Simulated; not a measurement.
# SnS: geometry relaxation (part 4 of 4)

Continued. System: SnS (interface cell, 14 atoms in the cell). Method: DFT PBE, scalar-relativistic, plane waves, PAW; cutoff 420 eV, 9×9×2 k-mesh, Gaussian smearing of 0.05 eV. The structure derives from an entry of the Crystallography Open Database. The run did not end well. It belongs to a series of runs on one base structure; here: film shifted by (0, 0) in the plane.

Geometry of the input (Å; fractional positions):
```
4.1182  0.0000  0.0000
0.0000  4.1191  0.0000
0.0000  0.0000  19.4685
Sn -0.5000  0.7500  0.0257
S  0.0000  0.2500  0.0399
S  -0.5000  0.7500  0.1592
Sn 0.0000  0.2500  0.1734
Sn -1.0000  0.7500  0.3292
S  -0.5000  0.2500  0.3434
S  -1.0000  0.7500  0.4628
Sn -0.5000  0.2500  0.4770
Sn -0.5000  0.2500  0.6234
S  -1.0000  -0.2500  0.6234
Sn -1.0002  -0.2502  0.7737
S  -1.5002  -0.7502  0.7737
Sn -1.5005  -0.7505  0.9240
S  -2.0005  -1.2505  0.9240
```

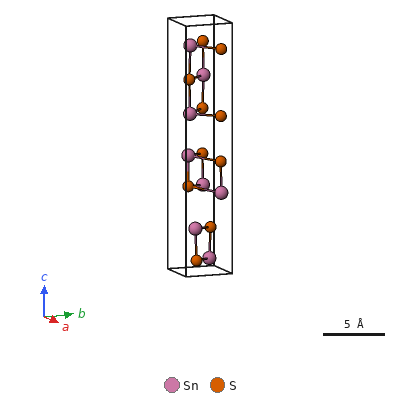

*The geometry at step 23 of the log (ball-and-stick view of the cell of the calculation, seen slightly off an axis).*

## Trajectory as extended XYZ, continued
```
14
Lattice="4.1182 0.0000 0.0000 0.0000 4.1191 0.0000 0.0000 0.0000 21.2603" Properties=species:S:1:pos:R:3:forces:R:3 step=17 energy=-48489.57011 pressure_GPa=-0.30
Sn   -2.2235    3.0911    1.0491   -0.0531  -0.0041  -0.0385
S    -0.0480    1.0418    1.3180    0.0433   0.0039  -0.0085
S    -2.1041    3.1003    3.6643    0.0258   0.0049  -0.0043
Sn   -0.1060    1.0337    3.9135   -0.0520  -0.0036   0.0225
Sn   -4.1079    3.0952    6.9485    0.0156  -0.0015   0.0179
S    -2.0931    1.0389    7.2728   -0.0298   0.0009   0.0148
S    -4.1609    3.0976    9.5483    0.0132   0.0017   0.0167
Sn   -2.1067    1.0391    9.8582    0.0052   0.0001  -0.0169
Sn   -2.0052    1.0260   13.4716    0.0323   0.0096  -0.0183
S    -4.0661   -1.0454   13.4858   -0.0149  -0.0103  -0.0180
Sn   -4.0432   -1.0405   16.3077    0.0150  -0.0010  -0.0068
S    -6.1043   -3.0992   16.3449   -0.0127   0.0004   0.0351
Sn   -6.0014   -3.1146   19.1650    0.1267  -0.0158   0.0130
S    -8.1945   -5.1508   19.0932   -0.1145   0.0147  -0.0087
14
Lattice="4.1182 0.0000 0.0000 0.0000 4.1191 0.0000 0.0000 0.0000 21.2798" Properties=species:S:1:pos:R:3:forces:R:3 step=18 energy=-48489.58127 pressure_GPa=-0.24
Sn   -2.2835    3.0924    1.0521   -0.0515  -0.0029  -0.0509
S    -0.0715    1.0458    1.3208    0.0444   0.0030  -0.0103
S    -2.1255    3.1043    3.6679    0.0309   0.0054  -0.0052
Sn   -0.1498    1.0353    3.9173   -0.0679  -0.0042   0.0284
Sn   -4.1022    3.0974    6.9455    0.0216  -0.0019   0.0223
S    -2.1038    1.0420    7.2711   -0.0386   0.0012   0.0183
S    -4.1728    3.1005    9.5455    0.0149   0.0023   0.0206
Sn   -2.1207    1.0422    9.8579    0.0072   0.0001  -0.0214
Sn   -1.9808    1.0249   13.4931    0.0477   0.0126  -0.0196
S    -4.0461   -1.0507   13.5112   -0.0245  -0.0134  -0.0214
Sn   -4.0146   -1.0442   16.3240    0.0194  -0.0010  -0.0131
S    -6.0765   -3.1026   16.3573   -0.0144  -0.0004   0.0397
Sn   -5.9361   -3.1226   19.1895    0.1372  -0.0127   0.0246
S    -8.1809   -5.1517   19.1176   -0.1265   0.0120  -0.0118
14
Lattice="4.1182 0.0000 0.0000 0.0000 4.1191 0.0000 0.0000 0.0000 21.2799" Properties=species:S:1:pos:R:3:forces:R:3 step=19 energy=-48489.59433 pressure_GPa=-0.17
Sn   -2.3477    3.0941    1.0471   -0.0422  -0.0008  -0.0560
S    -0.1049    1.0493    1.3183    0.0424   0.0013  -0.0131
S    -2.1563    3.1081    3.6649    0.0348   0.0048  -0.0047
Sn   -0.2043    1.0368    3.9166   -0.0811  -0.0042   0.0306
Sn   -4.0945    3.0996    6.9381    0.0277  -0.0022   0.0233
S    -2.1137    1.0452    7.2644   -0.0443   0.0015   0.0192
S    -4.1811    3.1036    9.5385    0.0124   0.0027   0.0223
Sn   -2.1317    1.0454    9.8520    0.0086  -0.0001  -0.0226
Sn   -1.9477    1.0239   13.4999    0.0640   0.0160  -0.0168
S    -4.0209   -1.0562   13.5203   -0.0370  -0.0170  -0.0223
Sn   -3.9818   -1.0481   16.3248    0.0226  -0.0005  -0.0174
S    -6.0447   -3.1061   16.3572   -0.0145  -0.0017   0.0373
Sn   -5.8705   -3.1293   19.2018    0.1194  -0.0031   0.0356
S    -8.1650   -5.1533   19.1272   -0.1128   0.0032  -0.0156
14
Lattice="4.1182 0.0000 0.0000 0.0000 4.1191 0.0000 0.0000 0.0000 21.2091" Properties=species:S:1:pos:R:3:forces:R:3 step=20 energy=-48489.61932 pressure_GPa=0.19
Sn   -2.5100    3.0984    0.9961    0.0473   0.0109  -0.0205
S    -0.1755    1.0579    1.2891   -0.0244  -0.0090   0.0013
S    -2.2188    3.1190    3.6320    0.0010  -0.0066  -0.0287
Sn   -0.3664    1.0386    3.9001   -0.0774   0.0029   0.0176
Sn   -4.0711    3.1050    6.9139    0.0268  -0.0016  -0.0174
S    -2.1548    1.0544    7.2361   -0.0140   0.0021  -0.0080
S    -4.1999    3.1128    9.5124   -0.0161   0.0045   0.0264
Sn   -2.1604    1.0544    9.8197    0.0127  -0.0013   0.0201
Sn   -1.8372    1.0261   13.4583    0.1190   0.0314   0.0178
S    -3.9602   -1.0760   13.4624   -0.0931  -0.0336   0.0374
Sn   -3.8966   -1.0594   16.2600    0.0250   0.0040  -0.0188
S    -5.9646   -3.1152   16.3147   -0.0048  -0.0065  -0.0267
Sn   -5.6880   -3.1456   19.2077   -0.2298   0.0806   0.0605
S    -8.1614   -5.1574   19.0978    0.2276  -0.0779  -0.0610
14
Lattice="4.1182 0.0000 0.0000 0.0000 4.1191 0.0000 0.0000 0.0000 21.0998" Properties=species:S:1:pos:R:3:forces:R:3 step=21 energy=-48489.62520 pressure_GPa=0.34
Sn   -2.6399    3.0996    0.9745    0.0385   0.0089  -0.0632
S    -0.3194    1.0571    1.2717    0.0405  -0.0079  -0.0918
S    -2.3643    3.1179    3.5980    0.0534  -0.0048   0.0856
Sn   -0.5005    1.0402    3.8734   -0.0922   0.0010   0.0644
Sn   -4.0266    3.1072    6.8704    0.0356  -0.0015   0.0707
S    -2.1140    1.0557    7.1940   -0.0464   0.0030   0.0430
S    -4.1540    3.1148    9.4885   -0.0232   0.0038  -0.0492
Sn   -2.1177    1.0554    9.7915    0.0056  -0.0015  -0.0537
Sn   -1.7708    1.0249   13.3969    0.1212   0.0316  -0.0142
S    -3.9029   -1.0778   13.4195   -0.0971  -0.0348  -0.0873
Sn   -3.8383   -1.0611   16.1814    0.0340   0.0056  -0.0174
S    -5.9065   -3.1161   16.2343   -0.0044  -0.0086  -0.0289
Sn   -5.6338   -3.1408   19.0942   -0.1477   0.0550   0.1034
S    -8.0762   -5.1640   18.9848    0.0822  -0.0498   0.0386
14
Lattice="4.1182 0.0000 0.0000 0.0000 4.1191 0.0000 0.0000 0.0000 20.9553" Properties=species:S:1:pos:R:3:forces:R:3 step=22 energy=-48489.64450 pressure_GPa=0.55
Sn   -2.6174    3.0837    0.9629    0.0147   0.0141   0.0092
S    -0.2731    1.0352    1.2374   -0.0201  -0.0180   0.0131
S    -2.3469    3.0909    3.6065   -0.0482   0.0081  -0.0764
Sn   -0.5798    1.0307    3.8726    0.0506  -0.0010   0.0587
Sn   -4.0437    3.1129    6.8436   -0.0087   0.0028   0.0176
S    -2.1901    1.0679    7.1591   -0.0268   0.0028  -0.0818
S    -4.2484    3.1317    9.4424    0.0003   0.0035  -0.0436
Sn   -2.1634    1.0603    9.7458    0.0265  -0.0084   0.0638
Sn   -1.5719    1.0206   13.2830   -0.0522  -0.0180  -0.0937
S    -3.9423   -1.1027   13.2251    0.0289   0.0351   0.1058
Sn   -3.7258   -1.0528   16.0529   -0.0890   0.0131  -0.1296
S    -5.9103   -3.0902   16.0814    0.0860  -0.0417   0.1715
Sn   -5.6651   -3.1062   19.0696    0.0682   0.0102  -0.1571
S    -8.0866   -5.1690   18.8293   -0.0304  -0.0026   0.1425
14
Lattice="4.1182 0.0000 0.0000 0.0000 4.1191 0.0000 0.0000 0.0000 21.0208" Properties=species:S:1:pos:R:3:forces:R:3 step=23 energy=-48489.65801 pressure_GPa=0.25
Sn   -2.5694    3.0907    0.9512   -0.0352   0.0061   0.0308
S    -0.2527    1.0403    1.2526    0.0275  -0.0024   0.0378
S    -2.3246    3.1028    3.5908    0.0328  -0.0056   0.0169
Sn   -0.5105    1.0347    3.8859   -0.0349   0.0029  -0.0702
Sn   -4.0550    3.1111    6.8553    0.0178  -0.0007  -0.0302
S    -2.1757    1.0631    7.1636   -0.0064   0.0031   0.0178
S    -4.2107    3.1245    9.4534   -0.0349   0.0054   0.0160
Sn   -2.1417    1.0562    9.7569    0.0220  -0.0069  -0.0113
Sn   -1.6770    1.0267   13.3265    0.1100   0.0171   0.0051
S    -3.9519   -1.0861   13.3103   -0.1106  -0.0193   0.0174
Sn   -3.7984   -1.0613   16.1114   -0.0256   0.0130   0.0370
S    -5.9199   -3.1113   16.1793    0.0206  -0.0094  -0.0056
Sn   -5.6836   -3.1125   19.0842    0.0389   0.0122  -0.0459
S    -8.0938   -5.1658   18.9258   -0.0220  -0.0155  -0.0157
14
Lattice="4.1182 0.0000 0.0000 0.0000 4.1191 0.0000 0.0000 0.0000 21.1152" Properties=species:S:1:pos:R:3:forces:R:3 step=24 energy=-48489.67328 pressure_GPa=0.43
Sn   -2.5813    3.0978    0.9764   -0.0081   0.0026   0.0024
S    -0.2542    1.0425    1.2810    0.0081  -0.0026   0.0212
S    -2.3221    3.1036    3.6143    0.0013  -0.0013   0.0040
Sn   -0.5329    1.0404    3.9033    0.0001   0.0014  -0.0251
Sn   -3.9922    3.1188    6.8526   -0.0171   0.0006   0.0012
S    -2.1873    1.0741    7.1970   -0.0076   0.0008   0.0442
S    -4.2516    3.1380    9.4606    0.0044  -0.0162  -0.0090
Sn   -1.9747    1.0244    9.7943    0.0393   0.0109  -0.0477
Sn   -1.6520    1.0101   13.3481   -0.0341   0.0006   0.0972
S    -4.0483   -1.0696   13.3819    0.0067  -0.0006  -0.0021
Sn   -3.8501   -1.0528   16.2441    0.0260  -0.0056  -0.1246
S    -5.9178   -3.1219   16.3018   -0.0174   0.0060  -0.0039
Sn   -5.7047   -3.1135   19.1236    0.0044  -0.0013  -0.0029
S    -8.0956   -5.1789   18.9969   -0.0060   0.0048   0.0451
14
Lattice="4.1182 0.0000 0.0000 0.0000 4.1191 0.0000 0.0000 0.0000 21.1283" Properties=species:S:1:pos:R:3:forces:R:3 step=25 energy=-48489.67691 pressure_GPa=0.62
Sn   -2.5879    3.0995    0.9885    0.0187   0.0021  -0.0227
S    -0.2462    1.0432    1.2923   -0.0247  -0.0020  -0.0145
S    -2.3171    3.1044    3.6270   -0.0169  -0.0025  -0.0165
Sn   -0.5406    1.0405    3.9055    0.0211   0.0026   0.0274
Sn   -3.9877    3.1162    6.8341   -0.0074   0.0018   0.0101
S    -2.1848    1.0728    7.1885    0.0155  -0.0108  -0.0257
S    -4.2284    3.1298    9.4401   -0.0290  -0.0056   0.0080
Sn   -1.9501    1.0236    9.7714    0.0406   0.0106   0.0433
Sn   -1.6851    1.0129   13.4143   -0.0511  -0.0070  -0.0200
S    -4.0844   -1.0721   13.4056    0.0349   0.0073  -0.0236
Sn   -3.8478   -1.0525   16.2262    0.0132  -0.0041   0.0495
S    -5.9211   -3.1205   16.3194   -0.0103   0.0074  -0.0634
Sn   -5.6865   -3.1101   19.1391   -0.0279  -0.0008   0.0461
S    -8.0970   -5.1747   19.0108    0.0235   0.0011   0.0020
14
Lattice="4.1182 0.0000 0.0000 0.0000 4.1191 0.0000 0.0000 0.0000 21.0715" Properties=species:S:1:pos:R:3:forces:R:3 step=26 energy=-48489.63542 pressure_GPa=0.53 accepted=F
Sn   -2.6119    3.0957    0.9684   -0.0031  -0.0018   0.0386
S    -0.2880    1.0365    1.2541    0.0359   0.0000  -0.0364
S    -2.3501    3.0973    3.6082    0.0098  -0.0010  -0.0469
Sn   -0.5496    1.0376    3.8879   -0.0212  -0.0002   0.0498
Sn   -3.9782    3.1083    6.8428    0.0530  -0.0003   0.0461
S    -2.1455    1.0532    7.1866   -0.0746  -0.0069  -0.0339
S    -4.2152    3.1093    9.4445    0.0806   0.0034  -0.0365
Sn   -1.8675    1.0447    9.7853   -0.0583   0.0043   0.0007
Sn   -1.7621    1.0166   13.3826    0.0770   0.0033  -0.1221
S    -4.0926   -1.0697   13.3453   -0.0185   0.0108   0.1290
Sn   -3.8313   -1.0560   16.1975   -0.0628   0.0227  -0.4295
S    -5.9973   -3.0868   16.1429    0.0781  -0.0433   0.4049
Sn   -5.6175   -3.1045   19.1768   -0.0770   0.0010  -0.0882
S    -8.0580   -5.1692   18.9619   -0.0188   0.0081   0.1243
14
Lattice="4.1182 0.0000 0.0000 0.0000 4.1191 0.0000 0.0000 0.0000 21.1107" Properties=species:S:1:pos:R:3:forces:R:3 step=27 energy=-48489.68156 pressure_GPa=0.52
Sn   -2.5900    3.1001    0.9752   -0.0029  -0.0023  -0.0011
S    -0.2585    1.0406    1.2806    0.0036  -0.0038   0.0001
S    -2.3226    3.0980    3.6140    0.0008   0.0065  -0.0051
Sn   -0.5351    1.0410    3.8999   -0.0010  -0.0006   0.0002
Sn   -3.9629    3.1188    6.8415    0.0037  -0.0005  -0.0110
S    -2.1583    1.0617    7.1880    0.0051   0.0009   0.0255
S    -4.2033    3.1239    9.4466   -0.0033  -0.0056   0.0059
Sn   -1.8888    1.0620    9.7805    0.0075   0.0016  -0.0073
Sn   -1.7120    1.0031   13.3953    0.0014   0.0015  -0.0036
S    -4.0857   -1.0677   13.3900   -0.0103  -0.0010  -0.0035
Sn   -3.8633   -1.0587   16.2135    0.0004   0.0008  -0.0046
S    -5.9518   -3.1190   16.2843   -0.0010  -0.0003   0.0074
Sn   -5.7134   -3.1130   19.1347   -0.0035  -0.0035   0.0005
S    -8.1192   -5.1776   19.0018   -0.0005   0.0064  -0.0034
14
Lattice="4.1182 0.0000 0.0000 0.0000 4.1191 0.0000 0.0000 0.0000 21.0613" Properties=species:S:1:pos:R:3:forces:R:3 step=28 energy=-48489.68290 pressure_GPa=0.53
Sn   -2.5876    3.0953    0.9626    0.0026   0.0002   0.0189
S    -0.2479    1.0373    1.2786    0.0000   0.0002   0.0072
S    -2.3088    3.0986    3.6055    0.0035  -0.0013  -0.0121
Sn   -0.5277    1.0384    3.9001    0.0022   0.0007  -0.0229
Sn   -3.9055    3.1105    6.8239   -0.0032   0.0006   0.0171
S    -2.1087    1.0541    7.1859    0.0211  -0.0033  -0.0122
S    -4.1384    3.1135    9.4322   -0.0336   0.0001  -0.0033
Sn   -1.8260    1.0543    9.7721    0.0242   0.0003   0.0130
Sn   -1.7891    1.0088   13.3512    0.0076  -0.0003   0.0040
S    -4.1774   -1.0626   13.3323    0.0028   0.0029  -0.0068
Sn   -3.8929   -1.0503   16.1745   -0.0172  -0.0013  -0.0267
S    -5.9791   -3.1116   16.2623   -0.0098   0.0019   0.0101
Sn   -5.7351   -3.1066   19.0929   -0.0125   0.0007  -0.0175
S    -8.1407   -5.1665   18.9430    0.0124  -0.0014   0.0314
14
Lattice="4.1182 0.0000 0.0000 0.0000 4.1191 0.0000 0.0000 0.0000 21.0365" Properties=species:S:1:pos:R:3:forces:R:3 step=29 energy=-48489.68315 pressure_GPa=0.65
Sn   -2.5785    3.0932    0.9471    0.0092  -0.0002   0.0069
S    -0.2328    1.0340    1.2687   -0.0092   0.0045   0.0073
S    -2.2880    3.0975    3.5873   -0.0064  -0.0047   0.0046
Sn   -0.5144    1.0382    3.8845    0.0179  -0.0006  -0.0030
Sn   -3.8295    3.1034    6.8310   -0.0125  -0.0001  -0.0070
S    -2.0465    1.0437    7.2077    0.0190  -0.0025  -0.0110
S    -4.0847    3.1021    9.4398    0.0647   0.0090  -0.0123
Sn   -1.7047    1.0513    9.7913   -0.0655  -0.0077   0.0254
Sn   -1.8615    1.0091   13.3216   -0.0447   0.0043  -0.0007
S    -4.2768   -1.0500   13.2919    0.0432   0.0002  -0.0111
Sn   -3.9540   -1.0426   16.1527   -0.0144  -0.0039  -0.0150
S    -6.0320   -3.1057   16.2574   -0.0029   0.0036   0.0020
Sn   -5.7824   -3.1012   19.0585   -0.0096  -0.0001  -0.0060
S    -8.1790   -5.1598   18.9122    0.0111  -0.0017   0.0199
```

## What the run reported

| quantity | value |
| --- | --- |
| outcome | stopped at the time limit |
| wall time | 39 min (CPU time 2.5 h) |
| peak memory | 2 GiB |

The run was cut off by its time limit, so the output is incomplete.

Hardware: 4 threads of Intel Xeon Platinum 8259CL (Skylake/Cascade Lake). The host was shared with other jobs. The program was a development build.
